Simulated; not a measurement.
## What a change does: band-structure calculation on Ge2Mo

System: Ge2Mo (Pnma, 12 atoms in the cell).
Method of the first run: DFT PBE, scalar-relativistic, plane waves, PAW, no spin polarisation.

The structure comes from a database or a generator, so it may or may not be a known phase. Text and figures count atoms from 1; the logs count them from 0 in places.

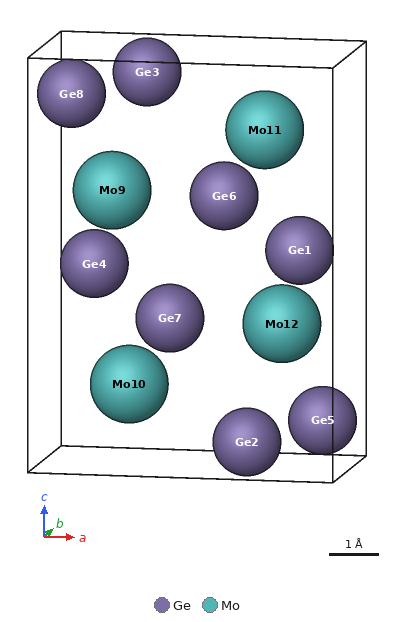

Fig. 1: The structure (spheres-only view of the cell of the calculation, seen slightly off an axis; atoms are numbered from 1 in the order of the input).

### Input file, the first run
```yaml
crystal:
  lattice:
    - [6.4010559388, 0.0, 0.0]
    - [0.0, 3.4773993627, 0.0]
    - [0.0, 0.0, 8.6381157285]
  atoms:
    - { symbol: Ge, position: [0.8640101269, 0.25, 0.5409240726] }
    - { symbol: Ge, position: [0.6359898731, 0.75, 0.0409240726] }
    - { symbol: Ge, position: [0.3640101269, 0.25, 0.9590759274] }
    - { symbol: Ge, position: [0.1359898731, 0.75, 0.4590759274] }
    - { symbol: Ge, position: [0.938763737, 0.25, 0.1327445939] }
    - { symbol: Ge, position: [0.561236263, 0.75, 0.6327445939] }
    - { symbol: Ge, position: [0.438763737, 0.25, 0.3672554061] }
    - { symbol: Ge, position: [0.061236263, 0.75, 0.8672554061] }
    - { symbol: Mo, position: [0.2494278011, 0.25, 0.6710951244] }
    - { symbol: Mo, position: [0.2505721989, 0.75, 0.1710951244] }
    - { symbol: Mo, position: [0.7494278011, 0.25, 0.8289048756] }
    - { symbol: Mo, position: [0.7505721989, 0.75, 0.3289048756] }
basis:
  ecutwfc: 420
kpoints:
  mp_grid: { grid: [6, 12, 6] }
  band_path:
    path:
      - [[0.0, 0.0, 0.0], [0.5, 0.0, 0.0], [0.5, 0.5, 0.0], [0.0, 0.5, 0.0], [0.0, 0.0, 0.0], [0.0, 0.0, 0.5], [0.5, 0.0, 0.5], [0.5, 0.5, 0.5], [0.0, 0.5, 0.5], [0.0, 0.0, 0.5]]
      - [[0.5, 0.0, 0.0], [0.5, 0.0, 0.5]]
      - [[0.0, 0.5, 0.0], [0.0, 0.5, 0.5]]
      - [[0.5, 0.5, 0.0], [0.5, 0.5, 0.5]]
    npoints: 10
hamiltonian:
  xc: pbe
scf:
  occupations: { method: gaussian, width: 0.1 }
  n_extra_bands: 30
output:
  forces: true
  stress: true
  eigenvalues: true
  populations: true
  dos: { projected: true, de: 0.02, nscf_kmesh: { grid: [8, 15, 8] } }
  bader: false
  write_density: true
  write_potential: true
  elf: true
  volumetric_format: npy
```

Launched with:
```bash
dft run input.yaml --threads 1 --pin off --max-ram 2560MiB --backend cpu --events-out ev --progress --plain --runs-dir out
```

Hardware: 1 thread of AMD EPYC (Zen 3), 176 GiB of memory available, shared host.

### Output, shortened to warnings, some set-up lines, iterations and results (the first run)
```
Basis set: ecut = 420 eV, 3767 PW (Γ), exchange–correlation on 90×48×120 points (8 copies of the dense FFT grid, shifted against one another)
Symmetry: 8 space group operations
k-points: 112 of 432
Initial density: superposition of atomic densities (neutral atoms: chi_scale 0, normalization atom), corrected by the library's trained network
[...]
SCF iter   1: F=—  HF=-54185.876603 eV  |F-HF|=—  |Δ(HF+E_count)|=         —  Δρ=4.77e-3  dr2=2.92e-2  ethr=1.77e-3  ⟨swp⟩=5.0  Hψ=43384  notcnv=0  defer=753
SCF iter   2: F=—  HF=-54185.883941 eV  |F-HF|=—  |Δ(HF+E_count)|=   7.34e-3  Δρ=2.83e-3  dr2=1.18e-2  ethr=1.74e-5  ⟨swp⟩=2.0  Hψ=16334  notcnv=0  defer=941
SCF iter   3: F=—  HF=-54185.885513 eV  |F-HF|=—  |Δ(HF+E_count)|=   1.57e-3  Δρ=2.79e-4  dr2=2.32e-4  ethr=7.00e-6  ⟨swp⟩=2.0  Hψ=13238  notcnv=0  defer=941
SCF iter   4: F=—  HF=-54185.885499 eV  |F-HF|=—  |Δ(HF+E_count)|=   1.40e-5  Δρ=1.07e-4  dr2=2.68e-5  ethr=1.38e-7  ⟨swp⟩=2.1  Hψ=16430  notcnv=0  defer=941
SCF iter   5: F=—  HF=-54185.885657 eV  |F-HF|=—  |Δ(HF+E_count)|=   1.59e-4  Δρ=4.47e-5  dr2=4.10e-6  ethr=1.60e-8  ⟨swp⟩=2.0  Hψ=17479  notcnv=0  defer=941
SCF iter   6: F=—  HF=-54185.885655 eV  |F-HF|=—  |Δ(HF+E_count)|=   1.81e-6  Δρ=1.38e-5  dr2=5.35e-7  ethr=2.44e-9  ⟨swp⟩=2.0  Hψ=17120  notcnv=0  defer=941
SCF iter   7: F=-54185.885655 eV  HF=-54185.885655 eV  |F-HF|=1.78e-8  |Δ(HF+E_count)|=  3.42e-10  Δρ=2.56e-6  dr2=2.85e-8  ethr=5.95e-11  ⟨swp⟩=11.9  Hψ=82699  notcnv=0
SCF 1 converged in 7 iterations: F = -54185.885655 eV  dr2 = 2.85e-8
NSCF: frozen V_eff on 124 k-points
NSCF: frozen V_eff on 200 k-points
SCF converged after 7 iterations
Free energy (F): -54185.885655 eV
Harris-Foulkes:  -54185.885655 eV  (|F-HF|=1.78e-8)
Internal energy: -54185.878381 eV  (E = F + TS)
E sigma→0 (E₀):  -54185.882018 eV
Entropy (-TS):   -0.007275 eV (-0.606 meV/atom)
Fermi energy:    15.606800 eV
--- Per-component energies (eV) ---
  E_band       = -902.742627
  E_kinetic    = 2666.210700
  E_local      = -19561.553014  (includes V_loc(G=0)·N_el)
  E_nonlocal   = 3925.280809
  E_hartree    = 8296.868273
  E_xc         = -1344.546303
  E_vxc        = -1441.751143  (∫ρ·V_xc dr)
  E_paw        = -28968.183205  (= ΣΔE_a)
  E_vpaw       = -3084.665561  (= ΣTr[D̂ρ^β])
  E_aug_tail   = 0.002604  (compensation charges beyond the density's cutoff)
  E_ewald      = -19199.958246
  E_smearing   = -0.007275  (= −TS)
  E_closure    = -0.000000  (closes the sum)
  Σ components = -54185.885655   (vs F -54185.885655, Δ=0.00e0)
--- Forces (eV/Å), atoms counted from 1 ---
  atom   1  Ge     0.00042820     0.00000000     0.00326547
  atom   2  Ge    -0.00042820     0.00000000     0.00326547
  atom   3  Ge     0.00042820     0.00000000    -0.00326547
  atom   4  Ge    -0.00042820     0.00000000    -0.00326547
  atom   5  Ge    -0.00031257     0.00000000     0.00035208
  atom   6  Ge     0.00031257     0.00000000     0.00035208
  atom   7  Ge    -0.00031257     0.00000000    -0.00035208
  atom   8  Ge     0.00031257     0.00000000    -0.00035208
  atom   9  Mo    -0.00023036     0.00000000     0.00225477
  atom  10  Mo     0.00023036     0.00000000     0.00225477
  atom  11  Mo    -0.00023036     0.00000000    -0.00225477
  atom  12  Mo     0.00023036     0.00000000    -0.00225477
  max |Σ_I F_I| component: 3.82e-17 eV/Å
--- Stress (GPa, compression-positive) ---
       -0.004950       0.000000       0.000000
        0.000000       0.006544       0.000000
        0.000000       0.000000      -0.001885
  P = ⅓ Tr σ = -0.0001 GPa (-0.001 kbar)
--- Löwdin populations: 12 sites ---
  site symbol       q [e]
     0     Ge     13.9471
     1     Ge     13.9471
     2     Ge     13.9471
     3     Ge     13.9471
     4     Ge     14.0157
     5     Ge     14.0157
     6     Ge     14.0157
     7     Ge     14.0157
     8     Mo     13.9319
     9     Mo     13.9319
    10     Mo     13.9319
    11     Mo     13.9319
  spilling = 0.002510 (of n_electrons = 168.000000)
```

For the second run the input was changed thus:
```diff
-  xc: pbe
+  xc: pbesol
-  write_density: true
-  write_potential: true
-  elf: true
-  volumetric_format: npy
```

Predict how the results change.

The total energies belong to different methods, so their difference says nothing on which is more stable or more accurate. The pressure goes from 0.00 to −5.72 GPa. The functional changes from PBE to PBEsol. Along LDA, PBEsol, PBE and RPBE the binding weakens and the preferred volume grows, so the same cell is under more pressure with the later ones. The SCF takes 8 iterations against 7.

### Output, shortened to warnings, some set-up lines, iterations and results (the second run)
```
Basis set: ecut = 420 eV, 3767 PW (Γ), exchange–correlation on 90×48×120 points (8 copies of the dense FFT grid, shifted against one another)
Symmetry: 8 space group operations
k-points: 112 of 432
Initial density: superposition of atomic densities (neutral atoms: chi_scale 0, normalization atom), corrected by the library's trained network
[...]
SCF iter   1: F=—  HF=-53620.725123 eV  |F-HF|=—  |Δ(HF+E_count)|=         —  Δρ=6.96e-3  dr2=1.07e-1  ethr=1.77e-3  ⟨swp⟩=5.0  Hψ=43555  notcnv=0  defer=727
SCF iter   2: F=—  HF=-53620.715501 eV  |F-HF|=—  |Δ(HF+E_count)|=   9.62e-3  Δρ=3.84e-3  dr2=3.67e-2  ethr=6.37e-5  ⟨swp⟩=1.8  Hψ=15467  notcnv=0  defer=895
SCF iter   3: F=—  HF=-53620.711419 eV  |F-HF|=—  |Δ(HF+E_count)|=   4.08e-3  Δρ=7.44e-4  dr2=1.27e-3  ethr=2.18e-5  ⟨swp⟩=2.0  Hψ=12537  notcnv=0  defer=895
SCF iter   4: F=—  HF=-53620.710699 eV  |F-HF|=—  |Δ(HF+E_count)|=   7.20e-4  Δρ=3.05e-4  dr2=2.32e-4  ethr=7.55e-7  ⟨swp⟩=2.0  Hψ=17862  notcnv=0  defer=895
SCF iter   5: F=—  HF=-53620.710644 eV  |F-HF|=—  |Δ(HF+E_count)|=   5.54e-5  Δρ=6.31e-5  dr2=1.02e-5  ethr=1.38e-7  ⟨swp⟩=2.0  Hψ=13214  notcnv=0  defer=895
SCF iter   6: F=—  HF=-53620.710736 eV  |F-HF|=—  |Δ(HF+E_count)|=   9.20e-5  Δρ=1.46e-5  dr2=3.65e-7  ethr=6.09e-9  ⟨swp⟩=2.0  Hψ=13323  notcnv=0  defer=895
SCF iter   7: F=—  HF=-53620.710736 eV  |F-HF|=—  |Δ(HF+E_count)|=   1.34e-8  Δρ=6.02e-6  dr2=7.14e-8  ethr=5.95e-11  ⟨swp⟩=8.8  Hψ=55322  notcnv=0
SCF iter   8: F=-53620.710736 eV  HF=-53620.710736 eV  |F-HF|=5.24e-9  |Δ(HF+E_count)|=   6.87e-8  Δρ=2.12e-6  dr2=9.65e-9  ethr=4.25e-11  ⟨swp⟩=3.0  Hψ=30254  notcnv=0
SCF 1 converged in 8 iterations: F = -53620.710736 eV  dr2 = 9.65e-9
NSCF: frozen V_eff on 124 k-points
NSCF: frozen V_eff on 200 k-points
SCF converged after 8 iterations
Free energy (F): -53620.710736 eV
Harris-Foulkes:  -53620.710736 eV  (|F-HF|=5.24e-9)
Internal energy: -53620.703250 eV  (E = F + TS)
E sigma→0 (E₀):  -53620.706993 eV
Entropy (-TS):   -0.007486 eV (-0.624 meV/atom)
Fermi energy:    15.461718 eV
--- Per-component energies (eV) ---
  E_band       = -923.167760
  E_kinetic    = 2665.693578
  E_local      = -19582.697918  (includes V_loc(G=0)·N_el)
  E_nonlocal   = 3945.421453
  E_hartree    = 8290.638081
  E_xc         = -1335.575351
  E_vxc        = -1440.246825  (∫ρ·V_xc dr)
  E_paw        = -28412.408076  (= ΣΔE_a)
  E_vpaw       = -3092.618955  (= ΣTr[D̂ρ^β])
  E_aug_tail   = 0.002542  (compensation charges beyond the density's cutoff)
  E_ewald      = -19199.958246
  E_core_change = 8.180687  (= ΣΔE_core)
  E_smearing   = -0.007486  (= −TS)
  E_closure    = -0.000000  (closes the sum)
  Σ components = -53620.710736   (vs F -53620.710736, Δ=0.00e0)
--- Forces (eV/Å), atoms counted from 1 ---
  atom   1  Ge     0.00938051     0.00000000    -0.01186495
  atom   2  Ge    -0.00938051     0.00000000    -0.01186495
  atom   3  Ge     0.00938051     0.00000000     0.01186495
  atom   4  Ge    -0.00938051     0.00000000     0.01186495
  atom   5  Ge     0.00348381     0.00000000     0.01986230
  atom   6  Ge    -0.00348381     0.00000000     0.01986230
  atom   7  Ge     0.00348381     0.00000000    -0.01986230
  atom   8  Ge    -0.00348381     0.00000000    -0.01986230
  atom   9  Mo    -0.00928875    -0.00000000    -0.01352702
  atom  10  Mo     0.00928875    -0.00000000    -0.01352702
  atom  11  Mo    -0.00928875    -0.00000000     0.01352702
  atom  12  Mo     0.00928875    -0.00000000     0.01352702
  max |Σ_I F_I| component: 3.47e-18 eV/Å
--- Stress (GPa, compression-positive) ---
       -5.690736       0.000000       0.000000
        0.000000      -5.671315       0.000000
        0.000000       0.000000      -5.787756
  P = ⅓ Tr σ = -5.7166 GPa (-57.166 kbar)
--- Löwdin populations: 12 sites ---
  site symbol       q [e]
     0     Ge     13.9496
     1     Ge     13.9496
     2     Ge     13.9496
     3     Ge     13.9496
     4     Ge     14.0174
     5     Ge     14.0174
     6     Ge     14.0174
     7     Ge     14.0174
     8     Mo     13.9272
     9     Mo     13.9272
    10     Mo     13.9272
    11     Mo     13.9272
  spilling = 0.002518 (of n_electrons = 168.000000)
```

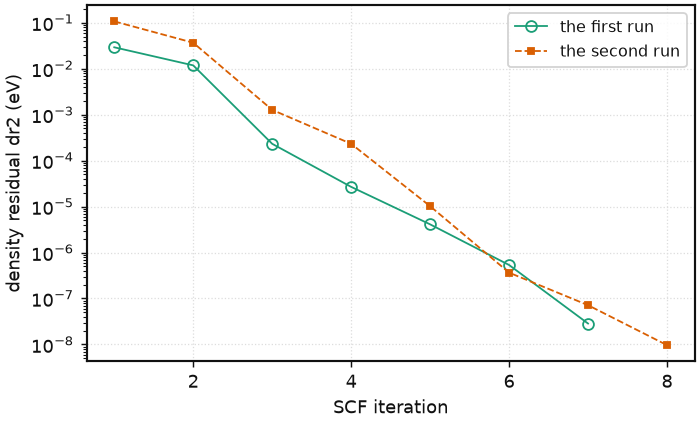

Fig. 2: Convergence of the two runs: density residual dr2 against the SCF iteration. The first run takes 7 iterations in all, and the second run takes 8.

### The two runs side by side

```tsv
quantity	the first run	the second run
outcome	converged	converged
free energy per atom (eV)	−4515.4905	−4468.3926
energy per atom, smearing taken to zero (eV)	−4515.4902	−4468.3922
gap on the mesh (eV)	0.00	0.00
pressure (GPa)	0.00	−5.72
largest force (eV/Å)	0.003	0.020
SCF iterations	7	8
irreducible k-points	112	112
plane waves at Γ	3767	3767
wall time (shared host)	9.5 min	9.1 min
```

For the second run: The cell is under a tension of 5.7 GPa at this level, so it is not at its volume of zero pressure.
